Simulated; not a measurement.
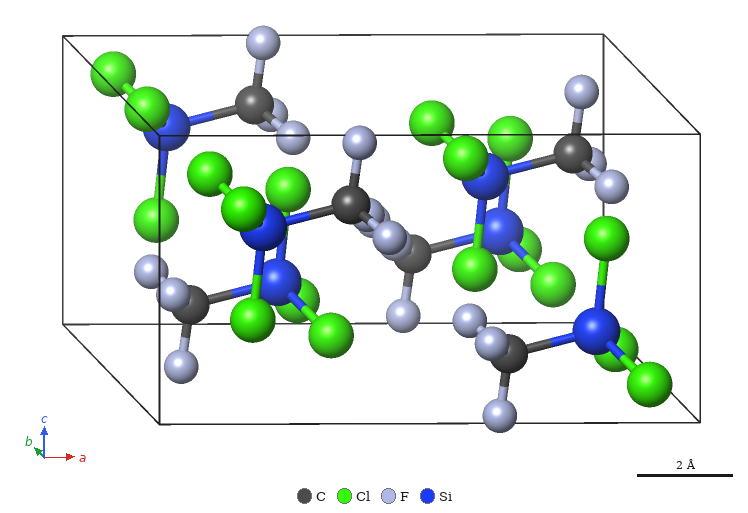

View slightly off an axis, drawn as a ball-and-stick model. The conventional unit cell is outlined; an atom on or near a face, edge or corner is repeated at each equivalent position. Finite groups of bonded atoms are drawn whole.

SiCCl3F3, space group C2/m (No. 12), a = 11.79 Å, b = 9.50 Å, c = 6.31 Å, α = 90.00°, β = 92.72°, γ = 90.00°.

Computational set-up: DFT, PAW plane waves, PBE, a basis cut at 420 eV, k-points about 0.25 Å⁻¹ apart, Fermi-Dirac smearing of 0.1 eV, no spin polarisation.

### Classify it as metallic or gapped, with the value.

An insulator at this level, with a gap of 6.05 eV on the k-mesh (the true edges may lie between mesh points, so the gap can be somewhat smaller).

### How far is the cell from zero pressure?

The computed pressure is 1.5 GPa (compressed: it would expand).

The picture shows a structure as deposited in the Crystallography Open Database, scaled to 103.9 % of the listed volume; the geometry isn't optimised. The program was used for an electronic-structure calculation on it.

At this level of theory the cell isn't at rest (force components up to 1.0 eV/Å), so its distances can differ from those at equilibrium, the more so the softer the solid.

The run behind this (16 atoms in its input) took 2.2 min of wall time on one thread (processor not recorded). The program was a development build.
